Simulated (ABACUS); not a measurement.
**Ba: 7 runs along one coordinate**

System: Ba (Fm-3m, 1 atom in the cell).
Method: Kohn-Sham DFT of a periodic cell, PBE, PseudoDojo NC SR 0.4.1 PBE standard, no spin polarisation (ABACUS 3.10.1).

The 7 runs differ only in the geometry, by an even scaling of the cell at fixed fractional positions. The structure derives from a Materials Project entry.

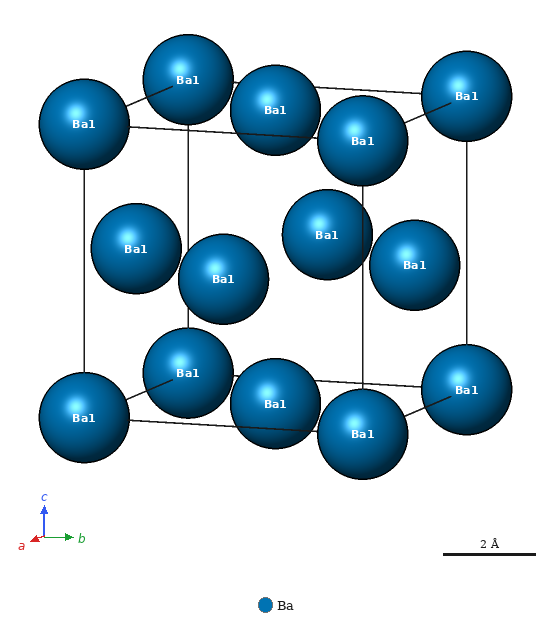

Figure 1. The structure of run 4 (spheres-only view of the cell 4 times as large as that of the calculation, set on its symmetry axes, seen slightly off an axis; atoms are numbered from 1 in the order of the input).

**Input file of run 4**
```
INPUT_PARAMETERS
suffix              Ba
calculation         scf
basis_type          pw
pseudo_dir          ./
symmetry            1
dft_functional      pbe
ecutwfc             57
pseudo_rcut         10
nspin               1
nbands              9
ks_solver           dav
smearing_method     fd
smearing_sigma      0.00367493
scf_thr             1e-08
scf_nmax            100
mixing_type         broyden
mixing_beta         0.7
cal_force           1
cal_stress          1
kpar                4
```

**File STRU of run 4**
```
ATOMIC_SPECIES
Ba 137.3270 Ba.upf

LATTICE_CONSTANT
1.8897261246

LATTICE_VECTORS
0.0000000000 3.2326650028 3.2326650028
3.2326650028 0.0000000000 3.2326650028
3.2326650028 3.2326650028 0.0000000000

ATOMIC_POSITIONS
Direct

Ba
0.0
1
0.0000000000 0.0000000000 0.0000000000 1 1 1
```

**File KPT of run 4**
```
K_POINTS
0
Gamma
7 7 7 0 0 0
```

Command:
```bash
OMP_NUM_THREADS=1 mpirun -np 4 abacus > log
```

Lattice vectors (Å) and fractional positions of run 4:
```
   0.000000    3.232665    3.232665
   3.232665    0.000000    3.232665
   3.232665    3.232665    0.000000
Ba  0.000000  0.000000  0.000000
```

Run 3 differs from it as follows:
```diff
-0.0000000000 3.2326650028 3.2326650028
-3.2326650028 0.0000000000 3.2326650028
-3.2326650028 3.2326650028 0.0000000000
+0.0000000000 3.2109686108 3.2109686108
+3.2109686108 0.0000000000 3.2109686108
+3.2109686108 3.2109686108 0.0000000000
```

**Results, with one run withheld**

| run | volume per atom (Å³) | free energy per atom, from the lowest run given (meV) | pressure (GPa) |
| --- | --- | --- | --- |
| 1 | 63.510 | 0.98 | 0.22 |
| 2 | 64.861 | 0.00 | 0.02 |
| 3 | 66.212 | ? | ? |
| 4 | 67.563 | 2.60 | −0.32 |
| 5 | 68.915 | 5.95 | −0.47 |
| 6 | 70.266 | 10.54 | −0.61 |
| 7 | 71.617 | 16.25 | −0.74 |

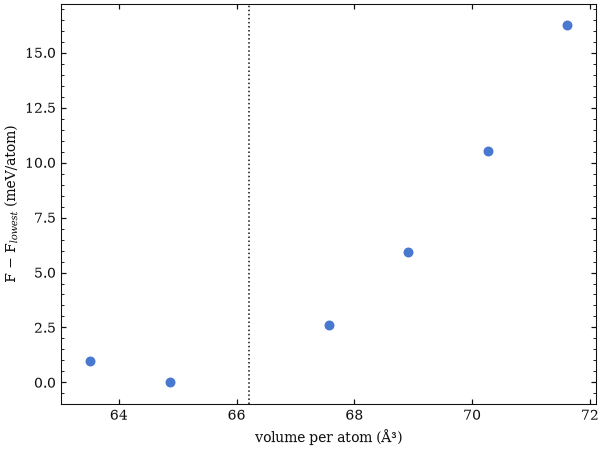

Figure 2. Free energy per atom of the runs given; the dotted line marks run 3.

Fit the runs given and predict run 3.

A cubic polynomial in V^(−2/3) (the Birch–Murnaghan form), fitted to the 6 runs given, misses them by under 0.01 meV per atom. With x = V^(−2/3) − 0.06021 Å⁻², it reads F = 2.8504 − 3525.2 x + 1.1019e+06 x² − 1.0002e+07 x³ (meV per atom). At run 3 it gives 0.58 meV per atom, and the run itself gives 0.58. The slope of the fit gives a pressure −dF/dV of −0.16 GPa there, and the run prints −0.15 GPa. The fit has its minimum at 65.018 Å³ per atom, where V d²F/dV² gives 8.82 GPa: the bulk modulus at this level, since symmetry fixes the shape and the positions.

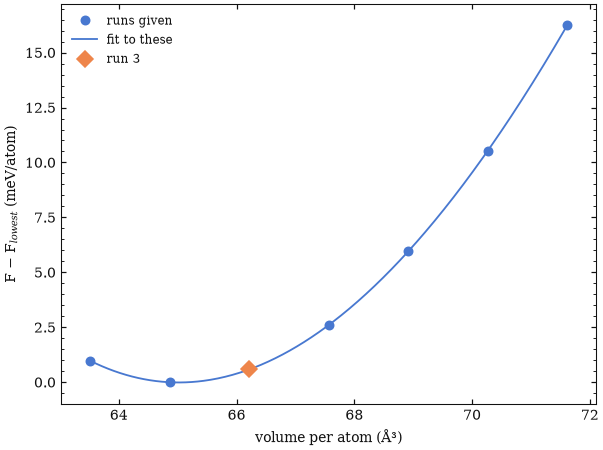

Figure 3. The fit and the withheld run.

**Some lines of the output (run 3)**
```
[...]
                          Volume (Bohr^3) = 446.822
                             Volume (A^3) = 66.2121
 E_Fermi        0.4058136981         5.5213786210
 E_Fermi        0.4064733681         5.5303538915
 E_Fermi        0.4069930556         5.5374246031
 E_Fermi        0.4070697136         5.5384675887
 E_Fermi        0.4070394718         5.5380561280
 E_KS(sigma->0) -56.1789950061       -764.3544399960
 E_Fermi        0.4070495833         5.5381937010
 final etot is -764.36031295 eV
 EFERMI = 5.538193701 eV
 TOTAL-PRESSURE: -1.541937 KBAR
 !FINAL_ETOT_IS -764.3603129451971654 eV
```

Cost: 7 timed runs behind this (PBE equation of state) took 5.4 to 7.4 s of wall time each (median 5.8 s), on 4 MPI ranks of Intel Xeon Platinum 8259CL (Skylake/Cascade Lake). The hosts were shared, so the times are rough.
